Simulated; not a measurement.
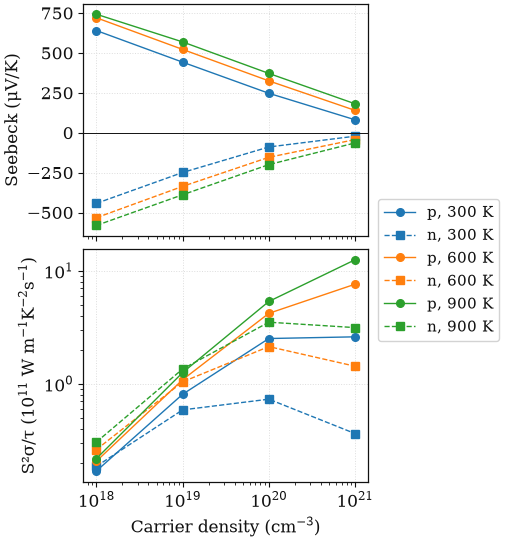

Seebeck coefficient and power factor over the relaxation time against doping (rigid bands, constant relaxation time).

The material is SiC, space group F-43m, 2 atoms in the cell.

Level of theory: DFT PBEsol, scalar-relativistic, plane waves, PAW, no spin polarisation, 12×12×12 k mesh, 420 eV cutoff.

What are the Seebeck coefficients at 300 K and 10¹⁹ cm⁻³, and what do they say about the bands?

At 300 K and 10¹⁹ cm⁻³ the Seebeck coefficient is 442 μV/K for holes and −249 μV/K for electrons; the larger size for holes shows the larger density-of-states mass of the valence band.

Which case has the largest power factor over τ?

The largest power factor over τ is for p type at 10²¹ cm⁻³ and 900 K, about 13 × 10¹¹ W m⁻¹ K⁻² s⁻¹.

How does the Seebeck coefficient move with doping and temperature?

At 300 K it goes from 640 to 81 μV/K for holes and from −442 to −22 μV/K for electrons between 10¹⁸ cm⁻³ and 10²¹ cm⁻³, so its size falls as carriers are added. At 10¹⁹ cm⁻³ the hole value goes from 442 to 569 μV/K on heating to 900 K.

The bands are interpolated from a finite k mesh, so the values are approximate.

The run behind this (2 atoms in its input, 2 SCF iterations) took 85 s (wall time) on one thread of AMD EPYC 7R43 (Zen 3), with a peak memory of 0.65 GiB. Launch command: `dft run input.yaml --threads 1 --pin off --max-ram 3072MiB --backend cpu --events-out ev --progress --plain --runs-dir out`. The host was shared, and the program was a development build.
